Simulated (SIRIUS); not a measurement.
**Energy of Ge along an even scaling of the cell**

System: Ge (Fd-3m, 2 atoms in the cell).
Method: Kohn-Sham DFT of a periodic cell, PBEsol, dojo-sr-pbesol-0.4.1-standard, no spin polarisation (SIRIUS 7.12.0).

The 7 runs differ only in the geometry, by an even scaling of the cell at fixed fractional positions. The structure derives from an entry of the Crystallography Open Database.

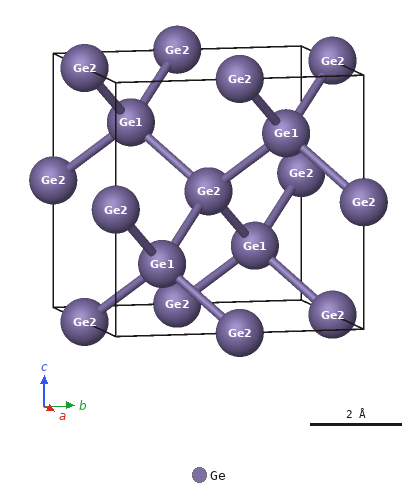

Figure 1. The structure of run 4 (ball-and-stick view of the cell 4 times as large as that of the calculation, set on its symmetry axes, seen slightly off an axis; atoms are numbered from 1 in the order of the input). An atom can appear more than once, as a periodic image.

### Input of run 4
```
{
  "control": {
    "processing_unit": "cpu",
    "verbosity": 2,
    "num_bands_to_print": 22,
    "print_forces": true,
    "print_stress": true
  },
  "parameters": {
    "electronic_structure_method": "pseudopotential",
    "xc_functionals": ["XC_GGA_X_PBE_SOL", "XC_GGA_C_PBE_SOL"],
    "gk_cutoff": 8.9,
    "pw_cutoff": 17.8,
    "ngridk": [8, 8, 8],
    "shiftk": [0, 0, 0],
    "smearing": "fermi_dirac",
    "smearing_width": 0.0018374661,
    "num_bands": 22,
    "num_mag_dims": 0,
    "num_dft_iter": 100,
    "energy_tol": 1e-08,
    "density_tol": 1e-06
  },
  "iterative_solver": {
    "type": "davidson",
    "min_tolerance": 1e-10
  },
  "mixer": {
    "type": "anderson",
    "beta": 0.7,
    "max_history": 8
  },
  "settings": {
    "tol_ne": 1e-10,
    "pseudo_grid_cutoff": 6.5
  },
  "unit_cell": {
    "lattice_vectors": [
      [0.0, 5.345865131215, 5.345865131215],
      [5.345865131215, 0.0, 5.345865131215],
      [5.345865131215, 5.345865131215, 0.0]
    ],
    "atom_coordinate_units": "lattice",
    "atom_types": ["Ge"],
    "atom_files": {
      "Ge": "Ge.json"
    },
    "atoms": {
      "Ge": [
        [0.75, 0.75, 0.75],
        [0.5, 0.5, 0.5]
      ]
    }
  }
}
```

Command:
```bash
upf_to_json Ge.upf
OMP_NUM_THREADS=1 sirius.scf --input=sirius.json --output=out.json --task=0
```

Lattice vectors (Å) and fractional positions of run 4:
```
   0.000000    2.828910    2.828910
   2.828910    0.000000    2.828910
   2.828910    2.828910    0.000000
Ge  0.750000  0.750000  0.750000
Ge  0.500000  0.500000  0.500000
```

Run 3 differs from it as follows:
```diff
-      [0.0, 5.345865131215, 5.345865131215],
-      [5.345865131215, 0.0, 5.345865131215],
-      [5.345865131215, 5.345865131215, 0.0]
+      [0.0, 5.309985760734, 5.309985760734],
+      [5.309985760734, 0.0, 5.309985760734],
+      [5.309985760734, 5.309985760734, 0.0]
```

### Results, with one run withheld

```csv
run,volume per atom (Å³),"free energy per atom, from the lowest run given (meV)",pressure (GPa),gap on the mesh (eV)
1,21.281,25.38,5.64,0.32
2,21.733,12.12,3.76,0.25
3,22.186,?,?,?
4,22.639,0.02,0.65,0.00
5,23.092,0.00,−0.65,0.00
6,23.545,3.50,−1.83,0.00
7,23.997,10.18,−2.89,0.00
```

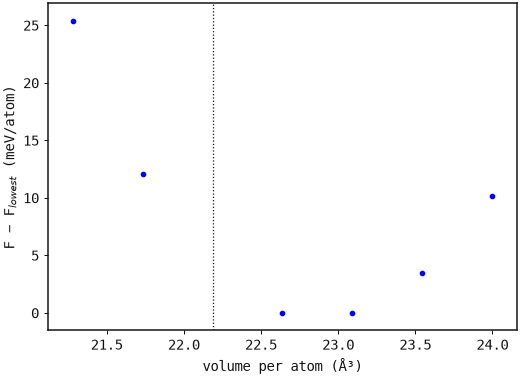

Figure 2. Free energy per atom of the runs given; the dotted line marks run 3.

What should run 3 give?

A cubic polynomial in V^(−2/3) (the Birch–Murnaghan form), fitted to the 6 runs given, misses them by at most 0.05 meV per atom. With x = V^(−2/3) − 0.12480 Å⁻², it reads F = −0.18476 + 892.2 x + 6.93e+05 x² + 2.3307e+06 x³ (meV per atom). At run 3 it gives 3.86 meV per atom, and the run itself gives 3.88. The slope of the fit gives a pressure −dF/dV of 2.12 GPa there, and the run prints 2.09 GPa. The fit has its minimum at 22.859 Å³ per atom, where V d²F/dV² gives 66.1 GPa: the bulk modulus at this level, since symmetry fixes the shape and the positions. The gap on the mesh lies between 0.00 eV (run 7) and 0.32 eV (run 1); run 3 has 0.17 eV. These are gaps of this functional on this mesh, which can miss the band edges; they aren't the measured gap.

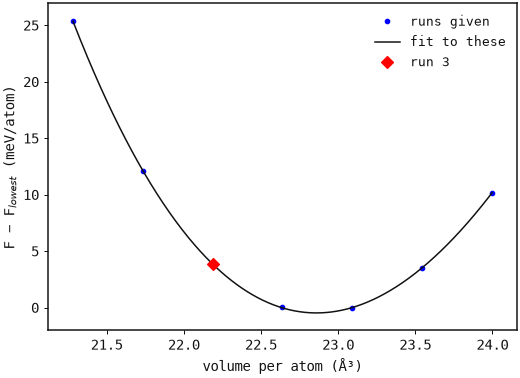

Figure 3. The fit and the withheld run.

### Some lines of the output (run 3)
```
[...]
[find] band gap (eV)                  :       0.17004592
[find] Efermi                         :       0.35931670
[find] Total energy                   :    -178.40271595 (Ha),    -356.80543190 (Ry)
[find] Free energy (E-TS)             :    -178.40274154 (Ha),    -356.80548307 (Ry)
[find] band gap (eV)                  :       0.17005008
[find] Efermi                         :       0.35931619
[find] Total energy                   :    -178.40271595 (Ha),    -356.80543191 (Ry)
[find] Free energy (E-TS)             :    -178.40274154 (Ha),    -356.80548308 (Ry)
[find] band gap (eV)                  :       0.17004438
[find] Efermi                         :       0.35931541
[find] band gap (eV)                  :       0.17004527
[find] Efermi                         :       0.35931547
[find] band gap (eV)                  :       0.17004327
[find] Efermi                         :       0.35931537
```

Run times: 7 timed runs behind this (PBEsol single point; inputs of 2 atoms) took 49 to 58 s of wall time each (median 53 s), on one thread of Intel Xeon Platinum 8259CL (Skylake/Cascade Lake). The hosts were shared, so the times are rough.
